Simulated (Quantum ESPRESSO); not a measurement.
**Run report: Ge, single-point calculation (part 1 of 2)**

Ge (P6₃/mmc, 4 atoms in the cell), computed with Kohn-Sham DFT of a periodic cell, LDA, GBRV 1.5 LDA, no spin polarisation (Quantum ESPRESSO 7.5).

The structure derives from a Materials Project entry. The volume is scaled by 1.02.

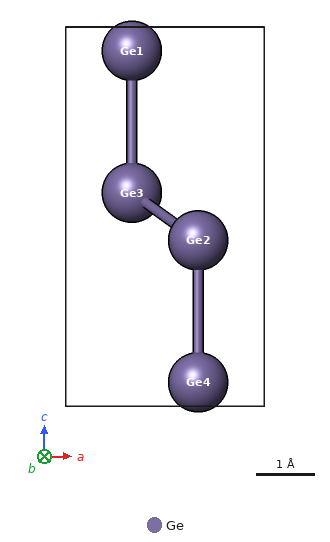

**Figure 1.** The input geometry (ball-and-stick view of the cell of the calculation, along the b axis; atoms are numbered from 1 in the order of the input). Near neighbours in the crystal (not all of them lie inside the picture): Ge has 4 Ge at 2.47 to 2.49 Å.

Summary:

- outcome: converged
- space group (tolerance 0.01 Å): P6₃/mmc (194)
- electrons treated: 56
- free energy: −11596.5934 eV
- Fermi energy: 7.751 eV
- gap on the k-point mesh: 0.10 eV
- pressure: −3.31 GPa
- hardware: 2 threads of Intel Xeon (Granite Rapids), 192 GiB of memory available, shared host
- wall time: 16 s (CPU time 32 s)
- peak memory: 0.42 GiB

Input:
```
&CONTROL
  calculation = 'scf'
  prefix = 'pwscf'
  outdir = './tmp'
  pseudo_dir = './pseudo'
  tstress = .true.
  disk_io = 'nowf'
/
&SYSTEM
  ibrav = 0
  nat = 4
  ntyp = 1
  ecutwfc = 45
  ecutrho = 360
  nbnd = 38
  occupations = 'smearing'
  smearing = 'fd'
  degauss = 0.00367493
/
&ELECTRONS
  conv_thr = 8d-10
  electron_maxstep = 120
  mixing_beta = 0.5
/
ATOMIC_SPECIES
Ge    72.6300 ge_lda_v1.4.uspp.F.UPF
CELL_PARAMETERS angstrom
   4.0240606931    0.0000000000    0.0000000000
  -2.0120303466    3.4849387866    0.0000000000
   0.0000000000    0.0000000000    6.6430837134
ATOMIC_POSITIONS crystal
Ge     0.3333333333    0.6666666667    0.9370987500
Ge     0.6666666667    0.3333333333    0.4370987500
Ge     0.3333333333    0.6666666667    0.5629012500
Ge     0.6666666667    0.3333333333    0.0629012500
K_POINTS automatic
8 8 4 0 0 0
```

Run as:
```bash
OMP_NUM_THREADS=1 mpirun -n 2 pw.x -nk 2 -in pw.in > pw.out
```

The program's output:
```
This program is part of the open-source Quantum ESPRESSO suite
     for quantum simulation of materials; please cite
         "P. Giannozzi et al., J. Phys.:Condens. Matter 21 395502 (2009);
         "P. Giannozzi et al., J. Phys.:Condens. Matter 29 465901 (2017);
         "P. Giannozzi et al., J. Chem. Phys. 152 154105 (2020);
          URL
     in publications or presentations arising from this work. More details at

     Message from routine setup:
     using ibrav=0 with symmetry is DISCOURAGED, use correct ibrav instead

     K-points division:     npool     =       2
     Subspace diagonalization in iterative solution of the eigenvalue problem:
     a serial algorithm will be used

     G-vector sticks info
     --------------------
     sticks:   dense  smooth     PW     G-vecs:    dense   smooth      PW
     Sum        1417     721    211                72435    25709    4079

     Using Slab Decomposition

     bravais-lattice index     =            0
     lattice parameter (alat)  =       7.6044  a.u.
     unit-cell volume          =     628.6747 (a.u.)^3
     number of atoms/cell      =            4
     number of atomic types    =            1
     number of electrons       =        56.00
     number of Kohn-Sham states=           38
     kinetic-energy cutoff     =      45.0000  Ry
     charge density cutoff     =     360.0000  Ry
     scf convergence threshold =      8.0E-10
     mixing beta               =       0.5000
     number of iterations used =            8  plain     mixing
     Exchange-correlation=  SLA  PZ   NOGX NOGC
                           (   1   1   0   0   0   0   0)

     celldm(1)=   7.604373  celldm(2)=   0.000000  celldm(3)=   0.000000
     celldm(4)=   0.000000  celldm(5)=   0.000000  celldm(6)=   0.000000

     crystal axes: (cart. coord. in units of alat)
               a(1) = (   1.000000   0.000000   0.000000 )
               a(2) = (  -0.500000   0.866025   0.000000 )
               a(3) = (   0.000000   0.000000   1.650841 )

     reciprocal axes: (cart. coord. in units 2 pi/alat)
               b(1) = (  1.000000  0.577350 -0.000000 )
               b(2) = (  0.000000  1.154701  0.000000 )
               b(3) = (  0.000000 -0.000000  0.605752 )

     PseudoPot. # 1 for Ge read from file:
     ge_lda_v1.4.uspp.F.UPF
     Pseudo is Ultrasoft + core correction, Zval = 14.0
     Generated by new atomic code, or converted to UPF format
     Using radial grid of  873 points,  6 beta functions with:
                l(1) =   0
                l(2) =   0
                l(3) =   1
                l(4) =   1
                l(5) =   2
                l(6) =   2
     Q(r) pseudized with  8 coefficients,  rinner =    1.400   1.400   1.400
                                                       1.400   1.400

     atomic species   valence    mass     pseudopotential
     Ge               14.00    72.63000     Ge( 1.00)

     24 Sym. Ops., with inversion, found (12 have fractional translation)

   Cartesian axes

     site n.     atom                  positions (alat units)
         1        Ge     tau(   1) = (  -0.0000000   0.5773503   1.5470009  )
         2        Ge     tau(   2) = (   0.5000000   0.2886751   0.7215805  )
         3        Ge     tau(   3) = (  -0.0000000   0.5773503   0.9292604  )
         4        Ge     tau(   4) = (   0.5000000   0.2886751   0.1038400  )

     number of k points=    30  Fermi-Dirac smearing, width (Ry)=  0.0037
                       cart. coord. in units 2pi/alat
        k(    1) = (   0.0000000   0.0000000   0.0000000), wk =   0.0078125
        k(    2) = (   0.0000000   0.0000000   0.1514380), wk =   0.0156250
        k(    3) = (   0.0000000   0.0000000  -0.3028760), wk =   0.0078125
        k(    4) = (   0.0000000   0.1443376   0.0000000), wk =   0.0468750
        k(    5) = (   0.0000000   0.1443376   0.1514380), wk =   0.0937500
        k(    6) = (   0.0000000   0.1443376  -0.3028760), wk =   0.0468750
        k(    7) = (   0.0000000   0.2886751   0.0000000), wk =   0.0468750
        k(    8) = (   0.0000000   0.2886751   0.1514380), wk =   0.0937500
        k(    9) = (   0.0000000   0.2886751  -0.3028760), wk =   0.0468750
        k(   10) = (   0.0000000   0.4330127   0.0000000), wk =   0.0468750
        k(   11) = (   0.0000000   0.4330127   0.1514380), wk =   0.0937500
        k(   12) = (   0.0000000   0.4330127  -0.3028760), wk =   0.0468750
        k(   13) = (   0.0000000  -0.5773503   0.0000000), wk =   0.0234375
        k(   14) = (   0.0000000  -0.5773503   0.1514380), wk =   0.0468750
        k(   15) = (   0.0000000  -0.5773503  -0.3028760), wk =   0.0234375
        k(   16) = (   0.1250000   0.2165064   0.0000000), wk =   0.0468750
        k(   17) = (   0.1250000   0.2165064   0.1514380), wk =   0.0937500
        k(   18) = (   0.1250000   0.2165064  -0.3028760), wk =   0.0468750
        k(   19) = (   0.1250000   0.3608439   0.0000000), wk =   0.0937500
        k(   20) = (   0.1250000   0.3608439   0.1514380), wk =   0.1875000
        k(   21) = (   0.1250000   0.3608439  -0.3028760), wk =   0.0937500
        k(   22) = (   0.1250000   0.5051815   0.0000000), wk =   0.0937500
        k(   23) = (   0.1250000   0.5051815   0.1514380), wk =   0.1875000
        k(   24) = (   0.1250000   0.5051815  -0.3028760), wk =   0.0937500
        k(   25) = (   0.2500000   0.4330127   0.0000000), wk =   0.0468750
        k(   26) = (   0.2500000   0.4330127   0.1514380), wk =   0.0937500
        k(   27) = (   0.2500000   0.4330127  -0.3028760), wk =   0.0468750
        k(   28) = (   0.2500000   0.5773503   0.0000000), wk =   0.0468750
        k(   29) = (   0.2500000   0.5773503   0.1514380), wk =   0.0937500
        k(   30) = (   0.2500000   0.5773503  -0.3028760), wk =   0.0468750

     Dense  grid:    72435 G-vectors     FFT dimensions: (  45,  45,  80)

     Smooth grid:    25709 G-vectors     FFT dimensions: (  36,  36,  54)

     Initial potential from superposition of free atoms

     starting charge      55.9972, renormalised to      56.0000
     Starting wfcs are   36 randomized atomic wfcs +    2 random wfcs

     Self-consistent Calculation

     iteration #  1     ecut=    45.00 Ry     beta= 0.50
     Davidson diagonalization with overlap
     ethr =  1.00E-02,  avg # of iterations =  5.2

     Threshold (ethr) on eigenvalues was too large:
     Diagonalizing with lowered threshold

     Davidson diagonalization with overlap
     ethr =  1.16E-04,  avg # of iterations =  3.2

     total energy              =    -852.33542077 Ry
     estimated scf accuracy    <       0.06665506 Ry

     iteration #  2     ecut=    45.00 Ry     beta= 0.50
     Davidson diagonalization with overlap
     ethr =  1.19E-04,  avg # of iterations =  1.2

     total energy              =    -852.33326391 Ry
     estimated scf accuracy    <       0.01120835 Ry

     iteration #  3     ecut=    45.00 Ry     beta= 0.50
     Davidson diagonalization with overlap
     ethr =  2.00E-05,  avg # of iterations =  3.7

     total energy              =    -852.33387216 Ry
     estimated scf accuracy    <       0.00011926 Ry

     iteration #  4     ecut=    45.00 Ry     beta= 0.50
     Davidson diagonalization with overlap
     ethr =  2.13E-07,  avg # of iterations =  3.0

     total energy              =    -852.33389031 Ry
     estimated scf accuracy    <       0.00000335 Ry

     iteration #  5     ecut=    45.00 Ry     beta= 0.50
     Davidson diagonalization with overlap
     ethr =  5.98E-09,  avg # of iterations =  2.3

     total energy              =    -852.33389099 Ry
     estimated scf accuracy    <       0.00000039 Ry

     iteration #  6     ecut=    45.00 Ry     beta= 0.50
     Davidson diagonalization with overlap
     ethr =  6.90E-10,  avg # of iterations =  2.0

     total energy              =    -852.33389102 Ry
     estimated scf accuracy    <       0.00000003 Ry

     iteration #  7     ecut=    45.00 Ry     beta= 0.50
     Davidson diagonalization with overlap
     ethr =  6.00E-11,  avg # of iterations =  2.6

     End of self-consistent calculation

          k = 0.0000 0.0000 0.0000 (  3213 PWs)   bands (ev):

   -17.1090 -17.1090 -17.0731 -17.0731 -17.0723 -17.0597 -17.0475 -17.0475
   -16.9986 -16.9986 -16.8814 -16.8814 -16.8680 -16.8530 -16.8494 -16.8494
   -16.8331 -16.8331 -16.8046 -16.8046  -4.8354  -2.8501   0.2690   6.3913
     6.3913   7.4274   7.5750   7.6784   7.9454   7.9454  10.0739  10.0739
    10.5329  12.3190  12.3190  13.7101  15.1837  15.1838

          k = 0.0000 0.0000 0.1514 (  3201 PWs)   bands (ev):

   -17.1051 -17.1051 -17.0812 -17.0812 -17.0699 -17.0609 -17.0385 -17.0385
   -17.0057 -17.0057 -16.8761 -16.8761 -16.8664 -16.8557 -16.8542 -16.8542
   -16.8278 -16.8278 -16.8082 -16.8082  -4.6522  -3.3523   1.1398   5.2266
     6.5516   6.5516   7.5981   7.5981   7.7737   8.9045  10.4335  10.4335
    10.9772  11.9269  11.9269  14.2195  15.5084  15.7373

          k = 0.0000 0.0000-0.3029 (  3194 PWs)   bands (ev):

   -17.0945 -17.0945 -17.0945 -17.0945 -17.0648 -17.0648 -17.0218 -17.0218
   -17.0218 -17.0218 -16.8647 -16.8647 -16.8647 -16.8647 -16.8616 -16.8616
   -16.8174 -16.8174 -16.8174 -16.8174  -4.1221  -4.1221   2.9901   2.9901
     6.9992   6.9992   6.9992   6.9992   8.3354   8.3354  11.1587  11.1587
    11.1587  11.1587  13.1610  13.1610  15.0782  15.0782

          k = 0.0000 0.1443 0.0000 (  3204 PWs)   bands (ev):

   -17.1173 -17.1118 -17.0806 -17.0780 -17.0728 -17.0498 -17.0401 -17.0321
   -16.9912 -16.9884 -16.8937 -16.8936 -16.8835 -16.8595 -16.8466 -16.8415
   -16.8400 -16.8285 -16.7998 -16.7945  -4.6700  -2.6782   0.2769   4.9444
     5.7015   6.0540   7.3679   7.6207   8.7202   8.9899  10.2095  10.5414
    10.9750  12.4221  12.9631  13.9744  14.6389  14.9373

          k = 0.0000 0.1443 0.1514 (  3193 PWs)   bands (ev):

   -17.1122 -17.1080 -17.0850 -17.0830 -17.0742 -17.0525 -17.0317 -17.0262
   -16.9985 -16.9966 -16.8922 -16.8864 -16.8787 -16.8641 -16.8552 -16.8381
   -16.8302 -16.8268 -16.8036 -16.8000  -4.4872  -3.1865   1.1200   4.6651
     5.1615   6.2178   6.7955   7.2803   8.8153   9.5894  10.4062  10.9345
    11.2530  11.9290  12.5531  14.5990  15.1740  15.4379

          k = 0.0000 0.1443-0.3029 (  3178 PWs)   bands (ev):

   -17.0989 -17.0989 -17.0977 -17.0977 -17.0627 -17.0627 -17.0143 -17.0143
   -17.0130 -17.0130 -16.8854 -16.8854 -16.8710 -16.8710 -16.8506 -16.8506
   -16.8144 -16.8144 -16.8135 -16.8135  -3.9579  -3.9579   2.8342   2.8342
     5.8037   5.8037   6.6748   6.6748   9.3694   9.3694  10.9959  10.9959
    11.7341  11.7341  12.9572  12.9572  15.6727  15.6727

          k = 0.0000 0.2887 0.0000 (  3182 PWs)   bands (ev):

   -17.1260 -17.1160 -17.0936 -17.0862 -17.0685 -17.0390 -17.0242 -16.9978
   -16.9752 -16.9663 -16.9185 -16.9164 -16.9141 -16.8665 -16.8575 -16.8488
   -16.8269 -16.8169 -16.7935 -16.7838  -4.1868  -2.1726   0.0971   3.5744
     3.7189   5.4532   6.5388   7.0308   8.7254   9.4193  11.0575  11.2576
    11.4671  13.3942  13.9816  14.4613  14.7668  15.8651

          k = 0.0000 0.2887 0.1514 (  3211 PWs)   bands (ev):
```
